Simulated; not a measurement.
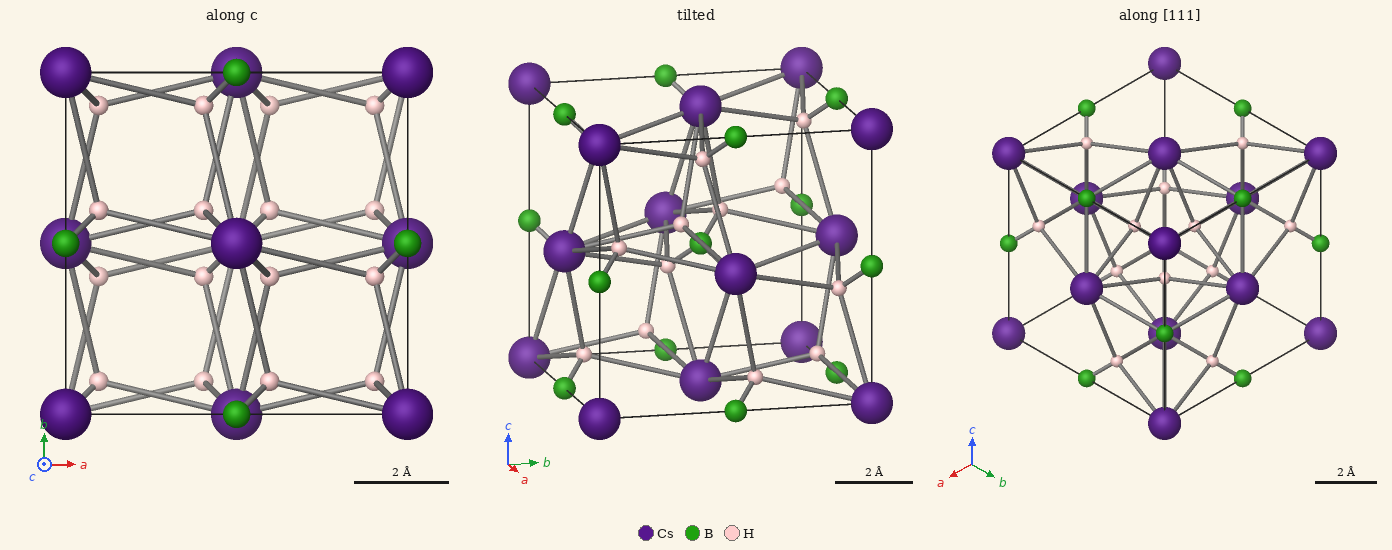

The figure gives a ball-and-stick picture of the atoms, viewed along the c axis, slightly off an axis and along [111]. The wireframe shows the conventional unit cell.

Bonding distances used: B–H up to 1.45 Å, Cs–H up to 3.68 Å (cut-off distances).

Which compound is drawn?

Answer. CsBH4. The cell holds 4 Cs, 4 B, 16 H, counting shared atoms by their share.

Give the crystal system and centring.

Answer. Face-centred cubic.

To which atoms is each H bonded?

Answer. Each H has three Cs and one B in a distorted tetrahedral arrangement (about 3.1 Å to Cs, 1.2 Å to B).

The initial geometry was a structure listed in the Materials Project. Earlier steps of the study may have refined or changed the cell and positions. It was run through an electronic-structure code as a DFT input.

The PBEsol single point behind this (6 atoms in its input) took 0.38 s on 4 threads (processor not recorded). The program was a development build.
